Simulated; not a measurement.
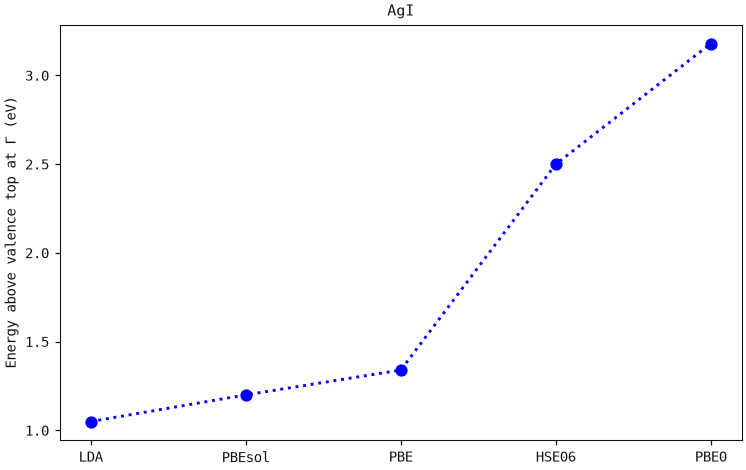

Lowest conduction level at Γ, counted from the valence-band top at Γ, by several methods on one cell of zincblende AgI, space group F-43m (No. 216), 2 atoms in the primitive cell, volume scaled by a factor 1.02; cubic a = 6.516 Å. All runs are without spin-orbit coupling and carry no moments.

### How do the methods rank at Γ?

From low to high: LDA 1.05, PBEsol 1.20, PBE 1.34, HSE06 2.50, PBE0 3.18 eV.

```
method      program  Γ (eV)
   LDA  LAPW    1.05
PBEsol  LAPW    1.20
   PBE  LAPW    1.34
 HSE06      unnamed    2.50
  PBE0      unnamed    3.18
```

Settings. LDA: all-electron LAPW, 7×7×7 k mesh, Fermi-Dirac smearing of 0.05 eV. PBEsol: all-electron LAPW, 7×7×7 k mesh, Fermi-Dirac smearing of 0.05 eV. PBE: all-electron LAPW, 7×7×7 k mesh, Fermi-Dirac smearing of 0.05 eV. HSE06: built-in PAW, 4×4×4 k mesh, 420 eV cutoff, Fermi-Dirac smearing of 0.05 eV. PBE0: built-in PAW, 4×4×4 k mesh, 420 eV cutoff, Fermi-Dirac smearing of 0.05 eV.

These are five of the 6 methods that were run on this cell. The runs come from different bases and meshes, which adds differences of its own. Spin-orbit coupling is left out, which matters for I. LDA, GGA and most meta-GGA functionals understate gaps. HSE06 and PBE0: the k mesh is thin for exact exchange. HSE06 and PBE0: the PAW data sets were made with another functional.

Time and hardware: 5 timed runs behind this (inputs of 2 atoms) took 8.2 to 31 s of wall time each (median 11 s), on 1 to 2 threads of various AMD EPYC and Intel Xeon processors, plus one NVIDIA H100 GPU for 2 of the runs. For example: PBE single point, 8.2 s on one thread; HSE06 single point, 31 s on one NVIDIA H100 GPU, with 2 threads. This isn't a like-for-like benchmark. The hosts were shared with other jobs. The program was a development build.
